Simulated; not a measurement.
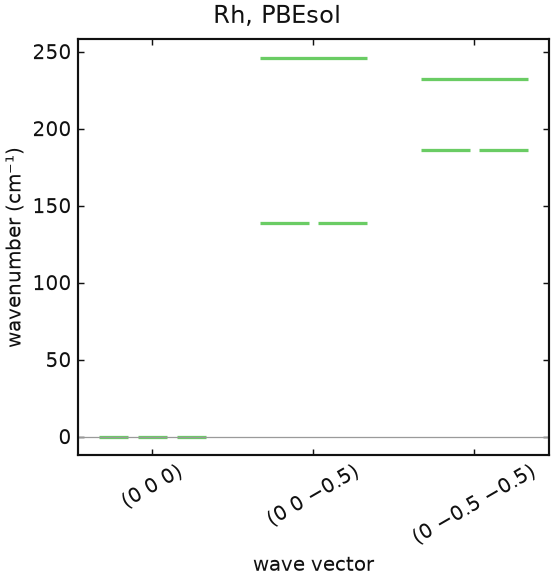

Plotted: phonon frequencies at several wave vectors (in fractions of the reciprocal vectors of the given cell) for Rh, space group Fm-3m (No. 225). Imaginary frequencies are drawn as negative.

Structure:
```yaml
crystal:
  lattice:
    - [0.00000, 1.89209, 1.89209]
    - [1.89209, 0.00000, 1.89209]
    - [1.89209, 1.89209, 0.00000]
  atoms:
    - { symbol: Rh, position: [0.00000, 0.00000, 0.00000] }
```

Computed with an electronic-structure code: harmonic phonon frequencies at the irreducible points of a q mesh with atoms at rest in the given cell, q in fractions of the reciprocal cell vectors, no long-range term at q = 0, imaginary frequencies are negative, the first points where there are many; plane waves with PAW datasets. Level: PBEsol, no spin polarisation.

- wave cutoff: 420 eV
- k mesh: 20×20×20
- occupations: Fermi–Dirac
- smearing width: 0.15 eV
- pressure: 0 GPa
- phonon method: linear response
- q mesh: 2×2×2

**Is the structure dynamically stable by these modes?**

No frequency is imaginary, so the structure is stable to these displacements at the wave vectors computed.

**What is the highest frequency?**

The highest mode among the wave vectors computed lies at 245.6 cm⁻¹, at (0 0 −0.5).

Caveats: metal sensitive to the k mesh.

Timing: the PBEsol phonon run behind this needed 88 s (wall time) on one thread of AMD EPYC 7R43 (Zen 3), with a peak memory of 1.2 GiB. Command: `dft run input.yaml --threads 1 --pin off --max-ram 3072MiB --backend cpu --events-out ev --progress --plain --runs-dir out`. The host was shared, so the time is rough. The program was a development build.
